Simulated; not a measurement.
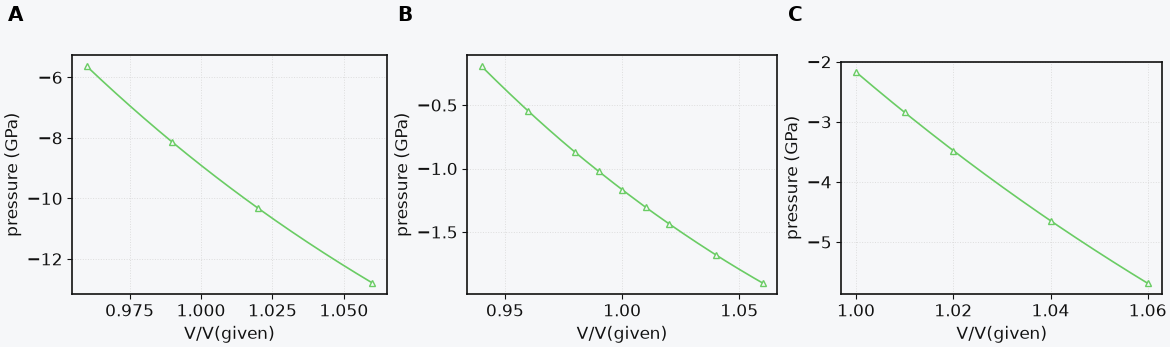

Each panel shows the pressure against V/V(given) for one of these solids: Ca, Fm-3m (No. 225), 43.6 Å³/atom; Hf, Im-3m (No. 229), 23.5 Å³/atom; ZnS, F-43m (No. 216), 19.8 Å³/atom.

Computed with an electronic-structure code: periodic Kohn-Sham DFT of a crystal at fixed atoms, scaled to the stated factor times the given cell; pressure positive in compression, energy less spherical unpolarised free atoms. Level: PBEsol.

**Which panel belongs to which solid?**

A is Hf (pressure from −12.797 GPa to −5.632 GPa); B is Ca (pressure from −1.902 GPa to −0.194 GPa); C is ZnS (pressure from −5.687 GPa to −2.172 GPa).

For Ca, limits of the calculation: the volumes run don't bracket the minimum of the energy, so any equilibrium value is extrapolated.

For Hf, limits of the calculation: PAW files made with PBE; no spin-orbit coupling on heavy atoms; the volumes run don't bracket the minimum of the energy, so any equilibrium value is extrapolated.

For ZnS, limits of the calculation: the volumes run don't bracket the minimum of the energy, so any equilibrium value is extrapolated.

Run times: 18 timed runs behind this needed 2.1 to 14 s of wall time each (median 4.3 s), on one thread of Arm Neoverse V1 or Arm Neoverse V2. Launch command: `dft run input.yaml --threads 1 --pin off --max-ram 3072MiB --backend cpu --events-out ev --progress --plain --runs-dir out`. The hosts were shared, so the times are rough. The program was a development build.
